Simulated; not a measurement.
Input

```
crystal:
  lattice:
    - [3.1218205101, 0.0, 0.0]
    - [0.0, 3.1218205101, 0.0]
    - [0.0, 0.0, 8.4449834049]
  atoms:
    - { symbol: Al, position: [0.5, 0.5, 0.1590940356] }
    - { symbol: Al, position: [0.0, 0.0, 0.3409059644] }
    - { symbol: Al, position: [0.0, 0.0, 0.6590940356] }
    - { symbol: Al, position: [0.5, 0.5, 0.8409059644] }
    - { symbol: Ru, position: [0.0, 0.0, 0.0] }
    - { symbol: Ru, position: [0.5, 0.5, 0.5] }
basis:
  ecutwfc: 500
kpoints:
  mp_grid: { grid: [12, 12, 4] }
hamiltonian:
  xc: r2scan
scf:
  occupations: { method: gaussian, width: 0.1 }
output:
  forces: true
  stress: true
  eigenvalues: true
  write_density: true
  write_potential: true
  elf: true
  volumetric_format: npy
```

Run with:

```sh
dft run input.yaml --threads 1 --pin off --max-ram 2560MiB --backend cpu --events-out ev --progress --plain --runs-dir out
```

Below, planes, directions and counts refer to the conventional cell (a = 3.12 Å, b = 3.12 Å, c = 8.44 Å, α = 90.00°, β = 90.00°, γ = 90.00°).

Space group I4/mmm; a cell that goes back to a database of computed crystals (as listed there, or changed since), not necessarily the ambient phase; computed without spin polarisation.

These are results of DFT r2SCAN, scalar-relativistic, plane waves, PAW, not measurements.

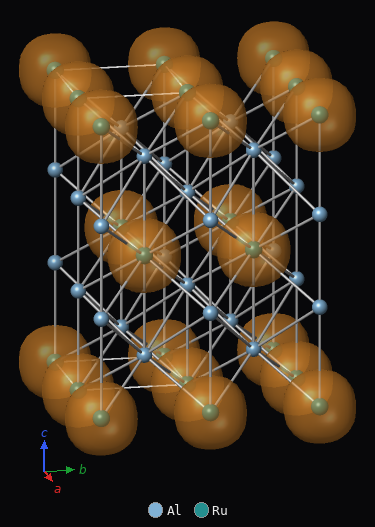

Al$_{2}$Ru. Isosurface of the valence charge density (pseudo) at 0.6 e/Å³ (orange), seen slightly off an axis. Sticks mark near contacts.

The density is the valence pseudo-density of a PAW calculation; it isn't the true density close to the nuclei.

### What does this surface tell about the bonding?

At this value the density breaks into separate islands; it holds about 60 % of the electrons treated as valence (semicore included). It bridges none of the near contacts. It is pinched off along the sampled Al–Ru (2.58 Å), Al–Al (2.69 Å) and Al–Ru (2.88 Å) contacts. On the grid the lowest density along these lines, outside the cores, is 0.27 e/Å³ (Al–Ru, 2.58 Å), 0.23 e/Å³ (Al–Al, 2.69 Å) and 0.27 e/Å³ (Al–Ru, 2.88 Å).

### Does the calculation make it a metal, or give it a gap?

It is metallic or semimetallic at this level of theory: no gap opens.

A run of the r2SCAN single point behind this (6 atoms in its input) took 28 s of wall time on one thread of Intel Xeon Platinum 8375C (Ice Lake), with a peak memory of 0.66 GiB. The host was shared with other jobs. The program was a development build.
